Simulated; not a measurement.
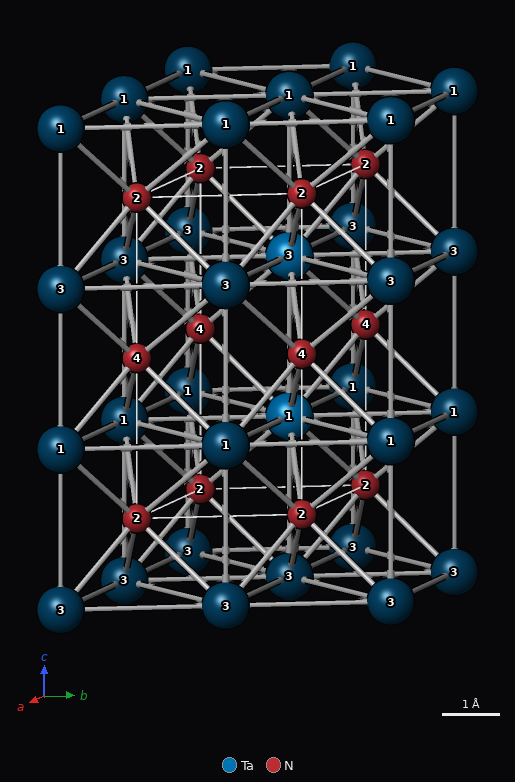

Fig. 1: The input geometry (ball-and-stick view of the cell of the calculation, seen slightly off an axis; neighbours outside the cell are drawn fainter; atoms are numbered from 1 in the order of the input). Near neighbours in the crystal (not all of them lie inside the picture): Ta has 6 N at 2.23 Å and 8 Ta at 2.88 to 2.94 Å; N has 6 Ta at 2.23 Å.

**Single-point calculation, with input and output: TaN (part 1 of 2)**

System: TaN (P-6m2, 4 atoms in the cell).
Method: DFT PBEsol+U, spin-orbit coupling, plane waves, PAW, Ueff = 5 eV on Ta atom 1 d; Ueff = 5 eV on Ta atom 3 d.

The structure derives from an entry of the Crystallography Open Database. It belongs to a series of runs on one base structure; here: from atoms, default search. Figures and captions count atoms from 1; the log counts them from 0 in places.

**Output**
```
Warning: output.stress: scf.convergence.dr2_threshold = 1e-7 eV (the SCF's general default) is looser than the 4e-10 eV advised for a printed stress (1e-10 eV for each atom of the cell: 4). What an SCF threshold leaves in a stress goes as its square root, and in the free energy as the threshold itself, and one threshold admits the most on a small cell: of the crystals measured, under no hybrid functional and no lock of the moments, on runs that ended without the residual-converged pass, on stresses that held no estimate of that error, the worst erred by over 100 MPa in a component at 1e-7 eV an atom and by under 5 at 1e-10. Set scf.convergence.dr2_threshold to 4e-10 eV or tighter. The threshold is an SCF's pass mark: one that does not reach it within its budget of iterations ends unconverged, or closes short of it on a stop that the run arms, and scf.convergence.dr2_threshold's page says what that costs each kind of run
Ta: projections on atomic orbitals take those of the free atom [Kr 4d10 4f14] 5s2 5p6 5d3 6s2, of charge +0.00 (hamiltonian.pseudopotentials.projection_atoms); the dataset's partial waves leave at most 1.2e-6 of an orbital's norm unspanned inside its sphere
N: projections on atomic orbitals take those of the free atom [He] 2s2 2p3, of charge +0.00 (hamiltonian.pseudopotentials.projection_atoms); the dataset's partial waves leave at most 3.0e-12 of an orbital's norm unspanned inside its sphere
Engine: dft, aarch64-unknown-linux-gnu
Pseudopotentials: kind: paw_fr
Pseudopotential: Ta, paw_fr, valence charge 13, recommended cutoff 420 eV (normal), Ta.paw#standard-fr
Pseudopotential: N, paw_fr, valence charge 5, recommended cutoff 420 eV (normal), N.paw#standard-fr
Functional definition: PBEsol
  exchange = pbesol_x
  correlation = pbesol_c
Crystal: 4 atoms, lattice volume = 43.103 Å³
Basis set: ecut = 420 eV, 835 PW (Γ), exchange–correlation on 40×40×80 points (8 copies of the dense FFT grid, shifted against one another)
Bands: 44, of which v1, the nominal top of the filled ones, is band 36 counted from 1 (35 counted from 0)
Symmetry: 1 space group operations + 1 with time reversal
Magnetic group: BNS 1.3 (UNI 3), of the structure as read, at distance tolerance 3.5e-5 Å
k-points: 99 of 196 (time reversal used)
Projection manifold: j_resolved (fully-relativistic pseudo-atomic orbitals)
Non-local potential: Ta, projectors of the file, l = 0: 3, l = 1: 4, l = 2: 4, l = 3: 2
Non-local potential: N, projectors of the file, l = 0: 2, l = 1: 4, l = 2: 2
PAW form: soft (Blöchl's): semilocal exchange-correlation on the pseudo side does not see the compensation charge
PAW frozen core: Ta, regenerated for the run's functional, and the local potential with it (the file was generated under x = pbe(κ = 0.804, μ = 0.2195149727645171), c = pbe(β = 0.06672455060314922))
PAW frozen core: N, regenerated for the run's functional, and the local potential with it (the file was generated under x = pbe(κ = 0.804, μ = 0.2195149727645171), c = pbe(β = 0.06672455060314922))
PAW one-centre angular grid: Ta, 590 points (default); XC on 64 Gauss nodes
PAW one-centre angular grid: N, 110 points (default); XC on 64 Gauss nodes
Initial density: superposition of atomic densities (chi_scale 0.1, normalization cell, long waves kept (reshape's long-wave potential 0.00 eV rms))
Starting moments: Σ|m| = 4 μB on 2 of 4 sites
Initial wavefunctions: pseudopotential atomic-orbital guess
Functional: x = pbesol(κ = 0.804, μ = 0.12345679012345678), c = pbesol(β = 0.046)
iter 1 solved again at ethr=2.83e-3 eV; its pass at ethr=3.10e-3 eV (dr2=1.02e0 eV) is discarded
SCF iter   1: F=—  HF=-20405.656941 eV  |F-HF|=—  |Δ(HF+E_count)|=         —  Δρ=7.83e-2  dr2=1.02e0  dr2_m=1.82e0  ethr=2.83e-3  |M|=3.85e-18 ∫|m|=1.47e0 μB  |m|>n=0.0e0 m-floor=0.0e0 τ_xc=1.6e-15 mc-row=0.0e0  β_m=0.30  ⟨swp⟩=1.0  Hψ=25626  notcnv=0
preconditioner: auto → Kerker (q_TF=auto, 2.648 Å⁻¹)  [metal: Δε(μ)=0.014 eV  Ē_g=10.040 eV  σ=0.050 eV  W_gap=0.15  n_scr=10 (ndim 8)  ℏωp=25.3 eV  f_vac=0.000  D(μ)=2.50/eV (n_scr^D=22)]
spin=Noncollinear: Kerker preconditioning applied to the charge; magnetization (m_x, m_y, m_z) channels mix plain (no charge-response kernel on spin).
SCF iter   2: F=—  HF=-20406.536417 eV  |F-HF|=—  |Δ(HF+E_count)|=   8.79e-1  Δρ=5.95e-2  dr2=4.27e-1  dr2_m=1.05e0  ethr=2.83e-3  |M|=3.33e-18 ∫|m|=1.14e0 μB  |m|>n=0.0e0 m-floor=0.0e0 τ_xc=5.7e-4 mc-row=0.0e0  β_m=0.30  ⟨swp⟩=2.5  Hψ=6515  notcnv=0
SCF iter   3: F=—  HF=-20407.142348 eV  |F-HF|=—  |Δ(HF+E_count)|=   6.06e-1  Δρ=4.45e-2  dr2=9.79e-2  dr2_m=5.88e-1  ethr=1.19e-3  |M|=2.62e-18 ∫|m|=9.34e-1 μB  |m|>n=0.0e0 m-floor=0.0e0 τ_xc=8.1e-4 mc-row=0.0e0  β_m=0.30  ⟨swp⟩=3.1  Hψ=7214  notcnv=0  defer=312
SCF iter   4: F=—  HF=-20407.527582 eV  |F-HF|=—  |Δ(HF+E_count)|=   3.85e-1  Δρ=3.38e-2  dr2=7.56e-3  dr2_m=3.39e-1  ethr=2.72e-4  |M|=6.56e-19 ∫|m|=7.54e-1 μB  |m|>n=0.0e0 m-floor=0.0e0 τ_xc=8.4e-4 mc-row=0.0e0  β_m=0.30  ⟨swp⟩=3.5  Hψ=6681  notcnv=0  defer=312
SCF iter   5: F=—  HF=-20407.769263 eV  |F-HF|=—  |Δ(HF+E_count)|=   2.42e-1  Δρ=2.58e-2  dr2=2.94e-3  dr2_m=1.97e-1  ethr=2.10e-5  |M|=1.64e-18 ∫|m|=6.14e-1 μB  |m|>n=0.0e0 m-floor=0.0e0 τ_xc=7.8e-4 mc-row=0.0e0  β_m=0.30  ⟨swp⟩=3.4  Hψ=7905  notcnv=0  defer=311
SCF iter   6: F=—  HF=-20407.919523 eV  |F-HF|=—  |Δ(HF+E_count)|=   1.50e-1  Δρ=1.99e-2  dr2=5.41e-4  dr2_m=1.17e-1  ethr=8.16e-6  |M|=2.67e-18 ∫|m|=4.99e-1 μB  |m|>n=0.0e0 m-floor=0.0e0 τ_xc=6.7e-4 mc-row=0.0e0  β_m=0.30  ⟨swp⟩=3.1  Hψ=8932  notcnv=0  defer=321
SCF iter   7: F=—  HF=-20408.013168 eV  |F-HF|=—  |Δ(HF+E_count)|=   9.36e-2  Δρ=1.53e-2  dr2=2.95e-4  dr2_m=6.97e-2  ethr=1.50e-6  |M|=3.05e-19 ∫|m|=4.08e-1 μB  |m|>n=0.0e0 m-floor=0.0e0 τ_xc=5.5e-4 mc-row=0.0e0  β_m=0.30  ⟨swp⟩=3.1  Hψ=9781  notcnv=0  defer=321
Mixer restart at iter 7: flushing history
spin-set hold released at iteration 7 (site moments contracting): the magnetisation degrees of freedom join the quasi-Newton model from the next iteration; the mixer history was flushed
SCF iter   8: F=—  HF=-20408.072305 eV  |F-HF|=—  |Δ(HF+E_count)|=   5.91e-2  Δρ=1.19e-2  dr2=3.32e-4  dr2_m=4.22e-2  ethr=8.20e-7  |M|=1.53e-18 ∫|m|=3.33e-1 μB  |m|>n=0.0e0 m-floor=0.0e0 τ_xc=4.3e-4 mc-row=0.0e0  β_m=0.61  ⟨swp⟩=3.5  Hψ=10195  notcnv=0  defer=330
SCF iter   9: F=—  HF=-20408.175071 eV  |F-HF|=—  |Δ(HF+E_count)|=   1.03e-1  Δρ=1.74e-3  dr2=1.96e-4  dr2_m=9.01e-4  ethr=8.20e-7  |M|=3.42e-19 ∫|m|=6.39e-2 μB  |m|>n=0.0e0 m-floor=0.0e0 τ_xc=5.1e-5 mc-row=0.0e0  β_m=0.82  ⟨swp⟩=4.3  Hψ=12553  notcnv=0  defer=331
SCF iter  10: F=—  HF=-20408.178006 eV  |F-HF|=—  |Δ(HF+E_count)|=   2.94e-3  Δρ=3.77e-4  dr2=1.23e-5  dr2_m=4.18e-5  ethr=5.43e-7  |M|=6.32e-20 ∫|m|=1.38e-2 μB  |m|>n=0.0e0 m-floor=0.0e0 τ_xc=3.9e-6 mc-row=0.0e0  β_m=0.91  ⟨swp⟩=3.0  Hψ=9269  notcnv=0  defer=322
SCF iter  11: F=—  HF=-20408.178179 eV  |F-HF|=—  |Δ(HF+E_count)|=   1.73e-4  Δρ=8.76e-5  dr2=5.89e-7  dr2_m=2.17e-6  ethr=3.41e-8  |M|=3.13e-20 ∫|m|=4.63e-3 μB  |m|>n=0.0e0 m-floor=0.0e0 τ_xc=3.4e-7 mc-row=0.0e0  β_m=0.96  ⟨swp⟩=3.1  Hψ=9076  notcnv=0  defer=322
SCF iter  12: F=—  HF=-20408.178203 eV  |F-HF|=—  |Δ(HF+E_count)|=   2.42e-5  Δρ=2.34e-5  dr2=1.89e-7  dr2_m=1.32e-7  ethr=1.63e-9  |M|=5.27e-21 ∫|m|=1.08e-3 μB  |m|>n=0.0e0 m-floor=0.0e0 τ_xc=2.6e-8 mc-row=0.0e0  β_m=0.98  ⟨swp⟩=3.5  Hψ=9302  notcnv=0  defer=322
SCF iter  13: F=—  HF=-20408.178204 eV  |F-HF|=—  |Δ(HF+E_count)|=   1.26e-6  Δρ=1.51e-5  dr2=8.51e-8  dr2_m=3.76e-9  ethr=2.78e-10  |M|=1.14e-21 ∫|m|=1.95e-4 μB  |m|>n=0.0e0 m-floor=0.0e0 τ_xc=1.3e-9 mc-row=0.0e0  β_m=0.99  ⟨swp⟩=18.9  Hψ=35642  notcnv=0
SCF iter  14: F=—  HF=-20408.178204 eV  |F-HF|=—  |Δ(HF+E_count)|=   4.11e-8  Δρ=7.98e-6  dr2=2.13e-8  dr2_m=4.56e-10  ethr=2.36e-10  |M|=7.13e-22 ∫|m|=7.02e-5 μB  |m|>n=0.0e0 m-floor=0.0e0 τ_xc=2.1e-10 mc-row=0.0e0  β_m=0.99  ⟨swp⟩=8.5  Hψ=25885  notcnv=0
SCF iter  15: F=—  HF=-20408.178204 eV  |F-HF|=—  |Δ(HF+E_count)|=   4.58e-9  Δρ=2.20e-6  dr2=1.67e-9  dr2_m=1.14e-10  ethr=5.91e-11  |M|=2.30e-22 ∫|m|=3.06e-5 μB  |m|>n=0.0e0 m-floor=0.0e0 τ_xc=4.2e-11 mc-row=0.0e0  β_m=1.00  ⟨swp⟩=7.4  Hψ=22766  notcnv=0
SCF iter  16: F=-20408.178204 eV  HF=-20408.178204 eV  |F-HF|=1.46e-11  |Δ(HF+E_count)|=  9.20e-10  Δρ=5.49e-7  dr2=1.14e-10  dr2_m=7.07e-12  ethr=4.63e-12  |M|=7.68e-23 ∫|m|=8.14e-6 μB  |m|>n=0.0e0 m-floor=0.0e0 τ_xc=7.6e-13 mc-row=0.0e0  ⟨swp⟩=7.0  Hψ=22221  notcnv=0
WARN: the starting moments were not kept: the SCF closed with an absolute magnetisation of 8.1e-6 μB, where they sum to 4 μB in size (2 sites). That is at most 0.1 of that sum. Measured as dr2_m measures the in/out step, that magnetisation stands 1.0e-11 eV from none, at or under the dr2_threshold of 1.0e-7 eV: it is no larger than a step whose dr2_m would equal this threshold. The system may hold no moment; this SCF shows only that its start led to no more than that. To try another start: raise the starting moments (crystal.atoms[].spin, magnetization.per_species, magnetization.initial_magnetization, or on a non-collinear deck that types none of these the spinor_matrix: blocks that start its atoms; where the total moment is fixed, keep their sum and leave initial_magnetization as it is; typed ones take the place of any that the run laid by itself, positive ones on a crystal's lanthanoids without a Hubbard term where scf.initial_density.shell_occupations: [] is typed) or, if the notice of its spin-set hold's release reads "site moments contracting" or "site moments show no strong build", lengthen the hold (scf.mixing.spin_hold: { on: { confirm: 4 } }). Each may lead to a state that holds a moment. A second SCF, from the converged charge density, with the starting moments and any scf.initial_density.shell_occupations laid on it anew, would have followed, and was not run: the deck does not ask for one (magnetization.retry_lost_moments is false, the default). To let it run, set magnetization.retry_lost_moments: true and run the deck again, where that key's refused combinations let it; where memory then withholds it, that run's warning says so.
SCF 1 converged in 16 iterations: F = -20408.178204 eV  dr2 = 1.14e-10
  greatest PAW one-centre occupation: 1.000 electrons in one spin orbital (limit 2), on the Ta atom at site 2 (counted from 0), in its partial waves of l = 0
```

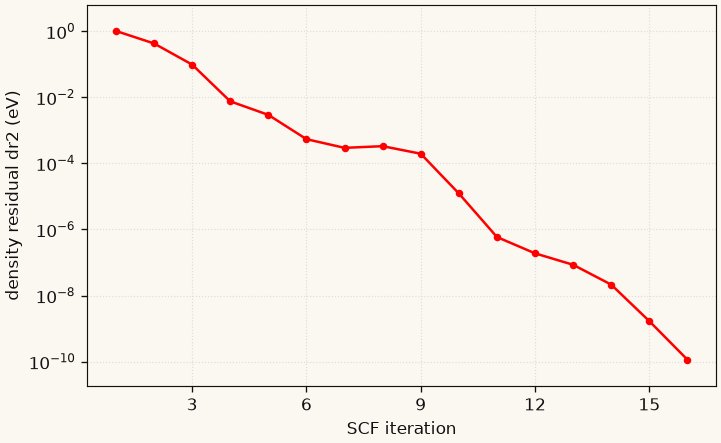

Fig. 2: Convergence of the self-consistent field: density residual dr2 against the SCF iteration. The residual falls almost steadily, with no more than small rises.

```
SCF converged after 16 iterations
Magnetization: |M| = 0.0000 μB,  M = (+0.0000, -0.0000, -0.0000) μB
Absolute magnetization: 0.0000 μB (∫|m|, with the PAW one-centre terms)
  site 0: m = (+0.0000, +0.0000, +0.0000) μB, |m| = 0.0000 μB  (R = 0.92 Å)
  site 1: m = (-0.0000, -0.0000, +0.0000) μB, |m| = 0.0000 μB  (R = 0.92 Å)
  site 2: m = (-0.0000, -0.0000, -0.0000) μB, |m| = 0.0000 μB  (R = 0.92 Å)
  site 3: m = (+0.0000, +0.0000, -0.0000) μB, |m| = 0.0000 μB  (R = 0.92 Å)
Free energy (F): -20408.178204 eV
Harris-Foulkes:  -20408.178204 eV  (|F-HF|=1.46e-11)
Internal energy: -20408.178204 eV  (E = F + TS)
E sigma→0 (E₀):  -20408.178204 eV
Fermi energy:    20.581977 eV
```

The run behind this (4 atoms in its input) took 49 s of wall time on 4 threads of Arm Neoverse V1, with a peak memory of 0.96 GiB. The command was `dft run input.yaml --threads 4 --pin off --max-ram 6144MiB --backend cpu --events-out ev --progress --plain --runs-dir out`. The host was shared with other jobs. The program was a development build.
